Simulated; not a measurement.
System: MgSe, space group F-43m (No. 216).

Starting cell:
```xyz
2
Lattice="0.0000 2.9689 2.9689 2.9689 0.0000 2.9689 2.9689 2.9689 0.0000" Properties=species:S:1:pos:R:3 pbc="T T T"
Mg    0.0000    0.0000    0.0000
Se    1.4845    1.4845    1.4845
```

Computed with an electronic-structure code: biaxial strain in the xy plane and strain along z of a crystal, fractional coordinates fixed, by plane-wave density functional theory with PAW datasets, free energies less that of the undisturbed cell. Level: PBEsol, no spin polarisation.

wave cutoff 420 eV; k mesh 8×8×8; occupations Gaussian; smearing width 0.05 eV; k shift (0, 0, 0) (mesh steps); start as given.

Describe the result: the map of the energy change over strain zz and strain xx = yy. The grid: strain zz −0.05, −0.025, 0, 0.025, 0.05 ; strain xx = yy −0.05, −0.025, 0, 0.025, 0.05.

At the origin the energy is lower than all eight neighbouring grid points, so a minimum lies at or close to the given structure. The energy change is least, 0 meV/atom, at strain zz of 0 and strain xx = yy of 0, and largest, 102 meV/atom, at strain zz of −0.05 and strain xx = yy of −0.05. Near the origin the softest direction lies along strain zz, turned by about 25° so that strain xx = yy takes the opposite sign; the curvature across the valley is 12.3 times that along it.

Energy change (meV/atom); rows strain xx = yy, columns strain zz:
```json
{"": "-0.05", "-0.05": "102", "-0.025": "69", "0": "45", "0.025": "29", "0.05": "21"}
{"": "-0.025", "-0.05": "43", "-0.025": "23", "0": "11", "0.025": "5", "0.05": "6"}
{"": "0", "-0.05": "12", "-0.025": "3", "0": "0", "0.025": "3", "0.05": "12"}
{"": "0.025", "-0.05": "4", "-0.025": "5", "0": "10", "0.025": "20", "0.05": "36"}
{"": "0.05", "-0.05": "17", "-0.025": "25", "0": "38", "0.025": "54", "0.05": "76"}
```

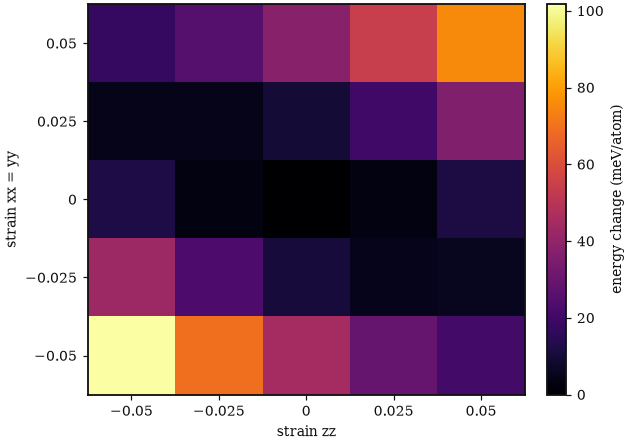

Note: reference crystal is not relaxed.

Run times: 25 of the runs behind this (PBEsol single point; inputs of 2 atoms) needed 1.5 to 3.4 s of wall time each (median 2.8 s), on one thread (processor not recorded). The program was a development build.
